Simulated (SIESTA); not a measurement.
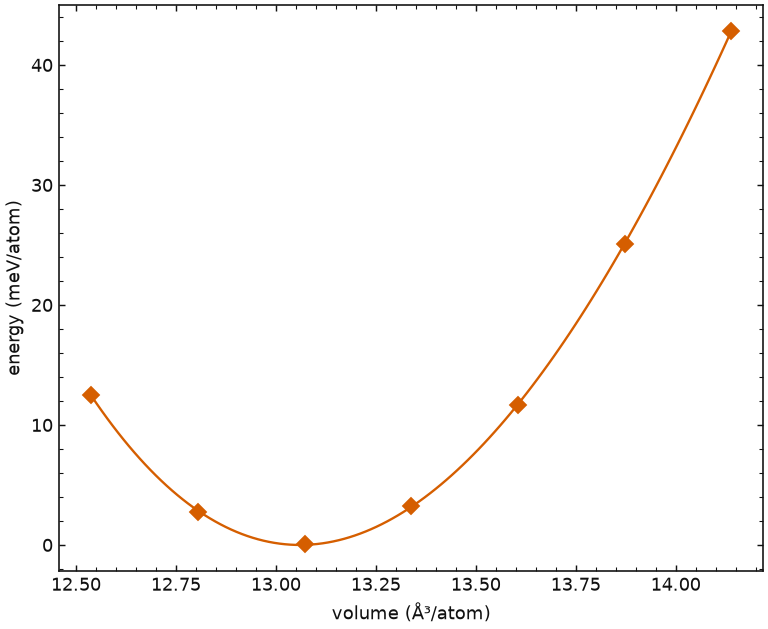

The plot gives the computed energy against volume.

Computed with SIESTA 5.4.2: DFT in numerical atomic orbitals with pseudopotentials, no spin polarisation; energies at scaled volumes of the given cell, shape and fractions fixed, counted from the fit's minimum, third-order Birch-Murnaghan fit. Level: PBEsol.

Q: For which of these solids was it computed?
A. InAg₃, Pm-3m (No. 221)
B. Hf, P6/mmm (No. 191)
C. CuPd, Pm-3m (No. 221)

A: C, CuPd: energy from 0.08 meV/atom to 42.83 meV/atom, V0 13.06 Å³/atom, B0 178 GPa. The others give: InAg₃, energy from 0.31 meV/atom to 32.22 meV/atom, V0 17.92 Å³/atom, B0 112 GPa; Hf, energy from 0.08 meV/atom to 45.07 meV/atom, V0 21.55 Å³/atom, B0 119 GPa.

For CuPd, limits of the calculation: mulliken charges of long orbitals; short basis over semicore shells.

For Hf, limits of the calculation: mulliken charges of long orbitals; short basis over semicore shells; the atomic fractions, and in a volume scan the shape, are frozen while scaling, which makes layered, chain and framework solids too stiff.

For InAg₃, limits of the calculation: mulliken charges of long orbitals; short basis over semicore shells.

Run times: 3 timed runs behind this (PBEsol equation of state; inputs of 2 to 4 atoms) took 9.5 to 44 min of wall time each, on one thread of various AMD EPYC, Arm Neoverse and Intel Xeon processors. The hosts were shared with other jobs, which can slow a run.
